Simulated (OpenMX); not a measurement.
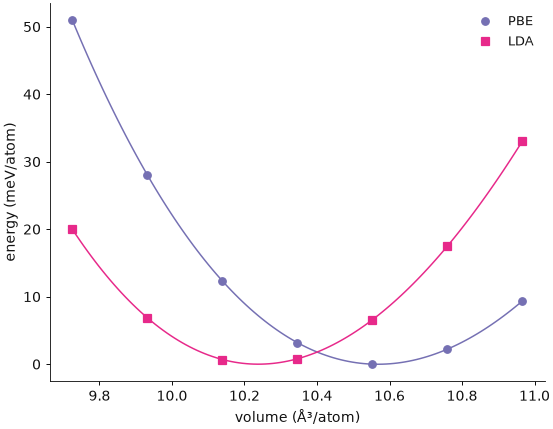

The figure shows the energy against volume, with one curve for each functional, for SiC (space group F-43m).

How it was computed, with OpenMX 3.8.5: DFT in numerical atomic orbitals with pseudopotentials, no spin polarisation; energies at scaled volumes of the given cell, shape and fractions fixed, counted from the fit's minimum, third-order Birch-Murnaghan fit. All runs: no spin polarisation.

| setting | value |
| --- | --- |
| k mesh | 11×11×11 |
| occupations | Fermi–Dirac |
| smearing width | 0.05 eV |

Settings that differ: PBE: potentials OpenMX-2013-PBE-set; LDA: potentials OpenMX-2013-LDA-set.

Tabulate the plotted points.

PBE:
```
volume (Å³/atom)  energy (meV/atom)
            9.73              50.95
            9.93              28.03
           10.14              12.33
           10.35               3.19
           10.55               0.02
           10.76               2.25
           10.97               9.40
```

LDA:
```
volume (Å³/atom)  energy (meV/atom)
            9.73              20.01
            9.93               6.89
           10.14               0.69
           10.35               0.81
           10.55               6.56
           10.76              17.51
           10.97              33.06
```

Wall times with 2 atoms in the input, where recorded: PBE single point (7 runs), 57 to 93 s each; LDA single point (7 runs), 65 to 71 s each. They ran on one thread of Arm Neoverse V1 or Intel Xeon 6975P-C (Granite Rapids). Launch command: `openmx SiC.dat -nt 1 > SiC.std`. The times give a sense of scale, and aren't a controlled comparison. The hosts were shared with other jobs.
